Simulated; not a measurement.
# CdGa2Se4: properties at the relaxed cell, part 2 of 4

This session takes CdGa2Se4 and sets out to compute bands, density of states and charges and repeat the electronic structure at other levels of theory.

DFT PBE, scalar-relativistic, plane waves, PAW. Steps at another level of theory say so in their titles or inputs.

### 3 Level of theory: r2SCAN

Input file input.yaml:

```yaml
crystal:
  lattice:
    - [-2.9338198962, 2.9338198962, 5.4896787701]
    - [2.9338198962, -2.9338198962, 5.4896787701]
    - [2.9338198962, 2.9338198962, -5.4896787701]
  atoms:
    - { symbol: Cd, position: [0.0, 0.0, 0.0] }
    - { symbol: Ga, position: [0.75, 0.25, 0.5] }
    - { symbol: Ga, position: [0.5, 0.5, 0.0] }
    - { symbol: Se, position: [0.3994593649, 0.4103513832, 0.5341284912] }
    - { symbol: Se, position: [0.5896486168, 0.1237771081, -0.0108920183] }
    - { symbol: Se, position: [0.8762228919, 0.8653308736, 0.4658715088] }
    - { symbol: Se, position: [0.1346691264, 0.6005406351, 1.0108920183] }
basis:
  ecutwfc: 500
kpoints:
  mp_grid: { grid: [8, 8, 8] }
  band_path:
    path:
      - [[0.0, 0.0, 0.0], [0.0, 0.0, 0.5], [0.25, 0.25, 0.25], [0.0, 0.5, 0.0], [0.0, 0.0, 0.0], [0.5, 0.5, -0.5], [0.32140244, 0.67859756, -0.32140244]]
      - [[-0.32140244, 0.32140244, 0.32140244], [0.0, 0.0, 0.0]]
      - [[0.0, 0.0, 0.5], [-0.14280488, 0.14280488, 0.5]]
      - [[0.5, 0.5, -0.14280488], [0.5, 0.5, -0.5]]
    npoints: 14
hamiltonian:
  xc: r2scan
scf:
  occupations: { method: gaussian, width: 0.02 }
  n_extra_bands: 17
output:
  forces: true
  stress: true
  eigenvalues: true
  populations: true
  dos: { projected: true, de: 0.02, nscf_kmesh: { grid: [12, 12, 12] } }
  bader: true
  write_density: true
  write_potential: true
  elf: true
  volumetric_format: npy
```

Run with:

```sh
$ dft run input.yaml --threads 2 --pin off --max-ram 5120MiB --backend cpu --events-out ev --progress --plain --runs-dir out
```

The program printed:

```text
Warning: RAYON_NUM_THREADS=2 ignored (pool sized by the plan → 2); use --threads N
scf.n_extra_bands = 17 over 55 filled bands (N_el = 110.0): the run solves 72 bands
Engine: dft, aarch64-unknown-linux-gnu
Pseudopotentials: kind: paw
Pseudopotential: Cd, paw, valence charge 20, recommended cutoff 500 eV (meta_gga), Cd.paw
Pseudopotential: Ga, paw, valence charge 13, recommended cutoff 500 eV (meta_gga), Ga.paw
Pseudopotential: Se, paw, valence charge 16, recommended cutoff 500 eV (meta_gga), Se.paw
Functional definition: r2SCAN
  parameter k0 = 0.174
  parameter k1 = 0.065
  parameter a1 = 4.9479
  exchange = r2scan_x(k0 = k0, k1 = k1, a1 = a1)
  correlation = r2scan_c
Crystal: 7 atoms, lattice volume = 189.005 Å³
Basis set: ecut = 500 eV, 4821 PW (Γ), exchange–correlation on 216×216×216 points (64 copies of the dense FFT grid, shifted against one another)
Bands: 72, of which v1, the nominal top of the filled ones, is band 55 counted from 1 (54 counted from 0)
Symmetry: 4 space group operations
Space group: I-4 (ITA 82), of the structure as read, at distance tolerance 5.7e-5 Å
k-points: 78 of 512 (time reversal used)
Non-local potential: Cd, projectors of the file, l = 0: 3, l = 1: 2, l = 2: 2, l = 3: 1
Non-local potential: Ga, projectors of the file, l = 0: 2, l = 1: 2, l = 2: 3, l = 3: 1
Non-local potential: Se, projectors of the file, l = 0: 2, l = 1: 2, l = 2: 3, l = 3: 1
PAW form: soft (Blöchl's): semilocal exchange-correlation on the pseudo side does not see the compensation charge
PAW frozen core: Cd, regenerated for the run's functional (the file was generated under x = pbe(κ = 0.804, μ = 0.2195149727645171), c = pbe(β = 0.06672455060314922))
PAW frozen core: Ga, regenerated for the run's functional (the file was generated under x = pbe(κ = 0.804, μ = 0.2195149727645171), c = pbe(β = 0.06672455060314922))
PAW frozen core: Se, regenerated for the run's functional (the file was generated under x = pbe(κ = 0.804, μ = 0.2195149727645171), c = pbe(β = 0.06672455060314922))
PAW one-centre angular grid: Cd, 590 points (default); XC on 160 Gauss nodes
PAW one-centre angular grid: Ga, 590 points (default); XC on 160 Gauss nodes
PAW one-centre angular grid: Se, 590 points (default); XC on 160 Gauss nodes
Initial density: superposition of atomic densities (neutral atoms: chi_scale 0, normalization atom), corrected by the library's trained network
Initial wavefunctions: pseudopotential atomic-orbital guess
Functional: x = r2scan, c = r2scan; τ floored in thin density (d = 2e-4 eV/Å³)
SCF iter   1: F=—  HF=-37766.412285 eV  |F-HF|=—  |Δ(HF+E_count)|=         —  Δρ=6.65e-3  dr2=4.72e-2  dr2_τ=2.58e-2  ethr=1.77e-3  ⟨swp⟩=6.0  Hψ=20571  notcnv=0  defer=152
preconditioner: auto → Resta (q_TF=auto, 2.493 Å⁻¹)  ε∞=2.9  [insulator: Δε(μ)=1.802 eV  Ē_g=15.591 eV  σ=0.020 eV  W_gap=1.00  n_scr=60 (ndim 8)  ℏωp=21.3 eV  f_vac=0.144  D(μ)=0.00/eV (n_scr^D=0)  ε∞_Penn≈2.9]
SCF iter   2: F=—  HF=-37766.429840 eV  |F-HF|=—  |Δ(HF+E_count)|=   1.76e-2  Δρ=2.64e-3  dr2=9.87e-3  dr2_τ=6.31e-4  ethr=4.29e-5  ⟨swp⟩=3.1  Hψ=11267  notcnv=0  defer=835
SCF iter   3: F=—  HF=-37766.430808 eV  |F-HF|=—  |Δ(HF+E_count)|=   9.68e-4  Δρ=1.41e-3  dr2=1.96e-3  dr2_τ=8.71e-5  ethr=8.97e-6  ⟨swp⟩=2.0  Hψ=7690  notcnv=0  defer=835
SCF iter   4: F=—  HF=-37766.431004 eV  |F-HF|=—  |Δ(HF+E_count)|=   1.95e-4  Δρ=2.41e-4  dr2=1.06e-4  dr2_τ=5.14e-6  ethr=1.78e-6  ⟨swp⟩=2.0  Hψ=7268  notcnv=0  defer=835
SCF iter   5: F=—  HF=-37766.431036 eV  |F-HF|=—  |Δ(HF+E_count)|=   3.28e-5  Δρ=9.46e-5  dr2=1.62e-5  dr2_τ=4.68e-7  ethr=9.61e-8  ⟨swp⟩=2.0  Hψ=8759  notcnv=0  defer=835
SCF iter   6: F=—  HF=-37766.430990 eV  |F-HF|=—  |Δ(HF+E_count)|=   4.68e-5  Δρ=2.24e-5  dr2=1.24e-6  dr2_τ=2.76e-8  ethr=1.47e-8  ⟨swp⟩=3.0  Hψ=9071  notcnv=0  defer=835
SCF iter   7: F=—  HF=-37766.430990 eV  |F-HF|=—  |Δ(HF+E_count)|=   8.06e-7  Δρ=9.73e-6  dr2=1.43e-7  dr2_τ=9.14e-9  ethr=1.13e-9  ⟨swp⟩=2.0  Hψ=6419  notcnv=0  defer=835
SCF iter   8: F=-37766.430990 eV  HF=-37766.430990 eV  |F-HF|=8.32e-9  |Δ(HF+E_count)|=   3.83e-9  Δρ=2.49e-6  dr2=1.16e-8  dr2_τ=2.81e-10  ethr=9.09e-11  ⟨swp⟩=14.6  Hψ=41288  notcnv=0
SCF 1 converged in 8 iterations: F = -37766.430990 eV  dr2 = 1.16e-8
NSCF: frozen V_eff on 130 k-points
NSCF: frozen V_eff on 242 k-points
SCF converged after 8 iterations
Free energy (F): -37766.430990 eV
Harris-Foulkes:  -37766.430990 eV  (|F-HF|=8.32e-9)
Internal energy: -37766.430990 eV  (E = F + TS)
E sigma→0 (E₀):  -37766.430990 eV
Fermi energy:    6.680166 eV
--- Per-component energies (eV) ---
  E_band       = -2381.107868
  E_kinetic    = 1205.884671
  E_local      = -18649.955728  (includes V_loc(G=0)·N_el)
  E_nonlocal   = -1488.912944
  E_hartree    = 8941.784930
  E_xc         = -683.020302
  E_vxc        = -783.418896  (∫ρ·V_xc dr)
  E_paw        = -15818.965808  (= ΣΔE_a)
  E_vpaw       = -592.491984  (= ΣTr[D̂ρ^β])
  E_aug_tail   = -0.000908  (compensation charges beyond the density's cutoff)
  E_vtau       = 44.216086  (kinetic-family band-sum trace: ∫τ·v_τ [+ j·A + Jᵃ·Aᵃ] dr)
  E_ewald      = -11264.314909
  E_core_change = -8.929991  (= ΣΔE_core)
  E_smearing   = -0.000000  (= −TS)
  E_closure    = 0.000000  (closes the sum)
  Σ components = -37766.430990   (vs F -37766.430990, Δ=0.00e0)
--- Forces (eV/Å), atoms counted from 1 ---
  atom   1  Cd     0.00000000    -0.00000000     0.00000000
  atom   2  Ga    -0.00000000    -0.00000000     0.00000000
  atom   3  Ga     0.00000000     0.00000000     0.00000000
  atom   4  Se    -0.08668783     0.19887336    -0.09912878
  atom   5  Se     0.19887336     0.08668783     0.09912878
  atom   6  Se     0.08668783    -0.19887336    -0.09912878
  atom   7  Se    -0.19887336    -0.08668783     0.09912878
  max |Σ_I F_I| component: 5.55e-17 eV/Å
--- Stress (GPa, compression-positive) ---
       -2.030021       0.000000      -0.000000
       -0.000000      -2.030021      -0.000000
       -0.000000      -0.000000      -2.005004
  P = ⅓ Tr σ = -2.0217 GPa (-20.217 kbar)
--- Band table (eV; the first three rows and the last of 78) ---
  k-point 0: bands = ["-98.5334", "-58.7073", "-58.6836", "-58.6836", "-41.6100", "-41.6099", "-41.6099", "-41.6099", "-41.6092", "-41.6091", "-41.6088", "-41.6088", "-41.5483", "-41.5482", "-41.5482", "-41.5482", "-41.5156", "-41.5156", "-41.5155", "-41.5155", "-41.5034", "-41.5033", "-41.5033", "-41.5033", "-9.0670", "-9.0525", "-9.0525", "-8.9257", "-8.9134", "-8.9134", "-8.8731", "-8.8712", "-8.8539", "-8.8503", "-7.6131", "-6.2030", "-6.2030", "-6.1082", "-1.9937", "-1.9620", "-1.9470", "-1.9470", "-1.9266", "-0.5884", "1.1219", "2.6303", "2.7587", "2.7587", "2.9238", "3.6105", "4.2326", "4.2326", "5.7054", "5.7786", "5.7786", "7.5816", "9.2065", "9.3317", "10.9099", "11.4275", "11.4275", "11.9471", "12.1511", "12.1511", "13.8998", "14.3924", "14.4313", "14.4313", "14.6743", "17.1009", "17.1387", "17.4547"]
  k-point 1: bands = ["-98.5334", "-58.7073", "-58.6836", "-58.6836", "-41.6100", "-41.6099", "-41.6099", "-41.6099", "-41.6092", "-41.6091", "-41.6089", "-41.6088", "-41.5483", "-41.5482", "-41.5482", "-41.5482", "-41.5156", "-41.5156", "-41.5155", "-41.5155", "-41.5034", "-41.5033", "-41.5033", "-41.5033", "-9.0718", "-9.0505", "-9.0480", "-8.9272", "-8.9215", "-8.9133", "-8.8712", "-8.8706", "-8.8538", "-8.8506", "-7.5407", "-6.2594", "-6.2388", "-6.1115", "-1.9894", "-1.9772", "-1.9572", "-1.9479", "-1.9213", "-0.5337", "1.0525", "2.5299", "2.6218", "2.9975", "3.1688", "3.5462", "4.2707", "4.4015", "5.1475", "5.5747", "5.7443", "8.1897", "9.2822", "9.7973", "10.5082", "11.3424", "11.6658", "11.9496", "12.1563", "12.2479", "13.6650", "14.1502", "14.3408", "15.1124", "15.3535", "16.0596", "16.6326", "16.7690"]
  k-point 2: bands = ["-98.5334", "-58.7073", "-58.6836", "-58.6836", "-41.6100", "-41.6099", "-41.6099", "-41.6098", "-41.6091", "-41.6090", "-41.6089", "-41.6089", "-41.5483", "-41.5482", "-41.5482", "-41.5482", "-41.5156", "-41.5155", "-41.5155", "-41.5155", "-41.5034", "-41.5033", "-41.5033", "-41.5033", "-9.0803", "-9.0464", "-9.0370", "-8.9436", "-8.9278", "-8.9131", "-8.8695", "-8.8677", "-8.8535", "-8.8516", "-7.3427", "-6.3960", "-6.3136", "-6.1475", "-2.0275", "-1.9668", "-1.9559", "-1.9507", "-1.9151", "-0.4091", "0.7822", "2.3507", "2.6325", "3.1867", "3.5859", "3.6700", "4.3004", "4.5682", "4.8673", "5.2344", "5.6406", "8.8787", "9.3198", "9.8882", "10.7256", "11.3238", "11.6301", "11.9538", "12.3452", "12.5844", "13.2029", "14.0947", "14.5942", "14.7738", "15.3016", "15.7835", "16.2259", "16.3507"]
  k-point 77: bands = ["-98.5334", "-58.7073", "-58.6836", "-58.6836", "-41.6100", "-41.6099", "-41.6099", "-41.6099", "-41.6091", "-41.6091", "-41.6088", "-41.6088", "-41.5483", "-41.5482", "-41.5482", "-41.5482", "-41.5157", "-41.5155", "-41.5155", "-41.5155", "-41.5035", "-41.5033", "-41.5033", "-41.5033", "-9.0554", "-9.0554", "-9.0363", "-8.9854", "-8.9070", "-8.9070", "-8.8745", "-8.8672", "-8.8539", "-8.8498", "-7.0333", "-6.8328", "-6.2209", "-6.2209", "-2.0869", "-1.9820", "-1.9820", "-1.9601", "-1.9374", "0.1910", "0.4286", "2.6203", "3.2838", "3.2838", "3.5461", "4.3013", "4.4390", "4.5649", "4.5649", "5.0817", "5.0817", "8.7754", "8.8616", "9.3391", "9.3391", "9.8400", "10.2006", "11.0832", "12.7600", "13.6671", "13.6671", "14.2655", "14.6455", "14.6455", "15.5774", "16.5858", "17.0025", "17.7372"]
--- Löwdin populations: 7 sites ---
  site symbol       q [e]
     0     Cd     18.7370
     1     Ga     12.7747
     2     Ga     12.7579
     3     Se     16.3430
     4     Se     16.3430
     5     Se     16.3430
     6     Se     16.3430
  spilling = 0.003260 (of n_electrons = 110.000000)
--- Bader charges: 7 sites ---
  site symbol  charge [e]  shift [e]
     0     Cd      0.8132     0.0024
     1     Ga      1.0630     0.0012
     2     Ga      1.0651     0.0012
     3     Se     -0.7353     0.0000
     4     Se     -0.7353     0.0000
     5     Se     -0.7353     0.0000
     6     Se     -0.7353     0.0000
  estimated error of the sums over rays = 4.0e-4 e
```

Wall time 9.2 min (2 threads of Arm Neoverse V1, shared host); peak memory 2.8 GiB.

Site by site:

| atom | Löwdin electrons | Bader charge (e) | Bader volume (Å³) |
| --- | --- | --- | --- |
| Cd1 | 18.74 | +0.81 | 22.3 |
| Ga2 | 12.77 | +1.06 | 15.4 |
| Ga3 | 12.76 | +1.07 | 15.5 |
| Se4 | 16.34 | -0.74 | 34.0 |
| Se5 | 16.34 | -0.74 | 34.0 |
| Se6 | 16.34 | -0.74 | 34.0 |
| Se7 | 16.34 | -0.74 | 34.0 |

The Löwdin counts miss 0.36 of the 110 electrons, which the atomic orbitals do not span, so they are no charges.

From bands.tsv, the levels nearest the gap at the path's corners, in eV from the valence-band top:

```
point  band 52  band 53  band 54  band 55  band 56  band 57  band 58  band 59
    Γ    -1.55    -0.07     0.00     0.00     1.80     3.43     3.55     5.13
    X    -0.82    -0.58    -0.39    -0.28     2.51     2.83     4.06     5.30
    P    -0.77    -0.75    -0.53    -0.48     3.01     3.16     3.40     5.29
    N    -1.27    -0.92    -0.84    -0.29     3.51     3.87     4.47     4.99
    Γ    -1.55    -0.07     0.00     0.00     1.80     3.43     3.55     5.13
    M    -1.21    -1.21    -0.70    -0.70     3.00     3.08     3.56     3.56
    S    -1.33    -1.19    -0.52    -0.31     3.27     3.75     4.02     4.42
   S0    -1.33    -1.19    -0.52    -0.31     3.27     3.75     4.02     4.42
    Γ    -1.55    -0.07     0.00     0.00     1.80     3.43     3.55     5.13
    X    -0.82    -0.58    -0.39    -0.28     2.51     2.83     4.06     5.30
    R    -0.88    -0.63    -0.57    -0.37     2.81     3.10     4.26     5.28
    G    -0.88    -0.63    -0.57    -0.37     2.81     3.10     4.26     5.28
    M    -1.21    -1.21    -0.70    -0.70     3.00     3.08     3.56     3.56
```

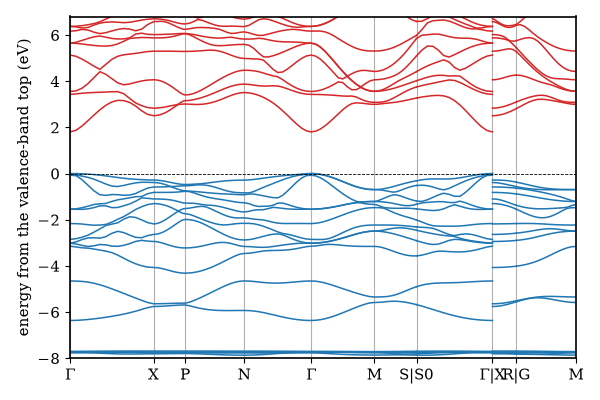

Bands along the path; filled bands blue, empty bands red. Deeper bands lie below the window drawn.

Counts of states by energy window (eV from the valence-band top), total and by projection:

| from | to | total | Cd 4d | Ga 4s | Ga 4p | Se 4p |
| --- | --- | --- | --- | --- | --- | --- |
| -7 | -6 | 0.63 | 0.02 | 0.30 | 0.01 | 0.28 |
| -6 | -5 | 2.36 | 0.06 | 0.90 | 0.10 | 1.08 |
| -5 | -4 | 1.29 | 0.03 | 0.32 | 0.09 | 0.64 |
| -4 | -3 | 2.67 | 0.02 | 0.04 | 0.44 | 1.75 |
| -3 | -2 | 5.36 | 0.04 | 0.05 | 0.99 | 3.94 |
| -2 | -1 | 5.94 | 0.06 | 0.04 | 0.57 | 5.01 |
| -1 | 0 | 5.75 | 0.07 | 0.02 | 0.19 | 5.25 |
| 0 | 1 | 0.01 | 0.00 | 0.00 | 0.00 | 0.01 |
| 1 | 2 | 0.00 | 0.00 | 0.00 | 0.00 | 0.00 |
| 2 | 3 | 0.75 | 0.00 | 0.23 | 0.06 | 0.28 |
| 3 | 4 | 4.21 | 0.00 | 1.09 | 0.61 | 1.53 |
| 4 | 5 | 2.93 | 0.00 | 0.13 | 0.98 | 0.67 |
| 5 | 6 | 4.22 | 0.00 | 0.08 | 1.94 | 0.79 |
| 6 | 7 | 5.22 | 0.00 | 0.07 | 1.87 | 0.80 |

A further 86 or so states lie below the table's range.

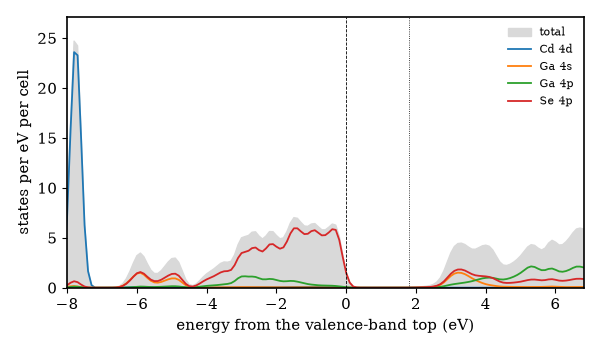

Total and projected density of states, smoothed over about 0.40 eV. The dotted line marks the lowest empty level found on the path.

The maps below are laid out on this run's own conventional cell (a, b, c = 5.868, 5.868, 10.979 Å).

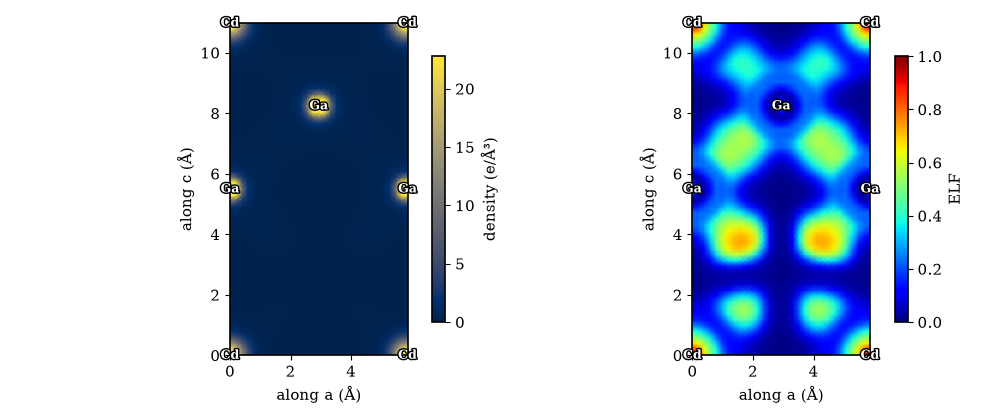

Density (left) and ELF (right) in a lattice plane of the grid's cell (edges 5.87 and 10.98 Å, at 0.000 of the third edge), which holds Cd and Ga. Only atoms in the plane are labelled; the density scale stops at 22.78 e/Å³. Both are smooth fields of the valence electrons: close to the nuclei they are not physical.

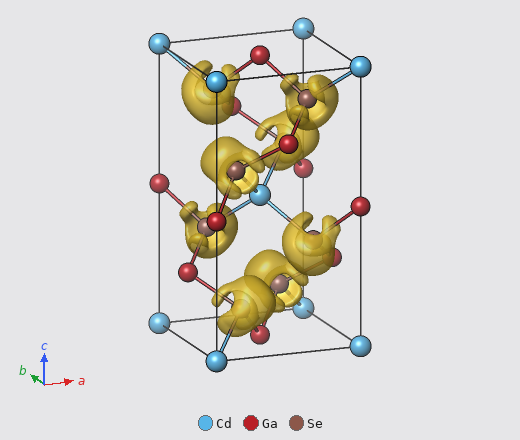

Surface of ELF = 0.77, drawn in one cell.

Maxima of ELF outside the ion cores: 0.89 beside Se, off the lines to its neighbours, 0.9 Å from Se; 0.83 on the Se–Cd line, 0.9 Å from Se; 0.83 in the shell around Se, 0.9 Å from Se.

### 4 Band edges anywhere in the zone (r2SCAN)

Input file input.yaml:

```yaml
crystal:
  lattice:
    - [-2.9338198962, 2.9338198962, 5.4896787701]
    - [2.9338198962, -2.9338198962, 5.4896787701]
    - [2.9338198962, 2.9338198962, -5.4896787701]
  atoms:
    - { symbol: Cd, position: [0.0, 0.0, 0.0] }
    - { symbol: Ga, position: [0.75, 0.25, 0.5] }
    - { symbol: Ga, position: [0.5, 0.5, 0.0] }
    - { symbol: Se, position: [0.3994593649, 0.4103513832, 0.5341284913] }
    - { symbol: Se, position: [0.5896486168, 0.1237771081, -0.0108920183] }
    - { symbol: Se, position: [0.8762228919, 0.8653308736, 0.4658715088] }
    - { symbol: Se, position: [0.1346691264, 0.6005406351, 1.0108920183] }
basis:
  ecutwfc: 500
kpoints:
  mp_grid: { grid: [8, 8, 8] }
  band_path: { path: [VBM, CBM], npoints: 2 }
hamiltonian:
  xc: r2scan
scf:
  occupations: { method: gaussian, width: 0.02 }
output:
  forces: false
  stress: false
  eigenvalues: true
checkpoint:
  read: start.run
  write: ck
  compress: false
  write_wavefunctions: false
  write_every: 100000
```

Run with:

```sh
$ dft run input.yaml --threads 2 --pin off --max-ram 5120MiB --backend cpu --events-out ev --progress --plain --runs-dir out
```

The program printed, cut to the lines that bear on the results:

```text
[...]
SCF converged after 3 iterations
Free energy (F): -37766.430990 eV
[...]
E sigma→0 (E₀):  -37766.430990 eV
Fermi energy:    6.680159 eV
[...]
--- Band table (eV; the first three rows and the last of 78) ---
[...]
```

Wall time 3 min (2 threads of Arm Neoverse V1, shared host); peak memory 1.5 GiB.

start.run is the saved state of the run that this one goes on from.

(Part 2 of 4 ends here.)
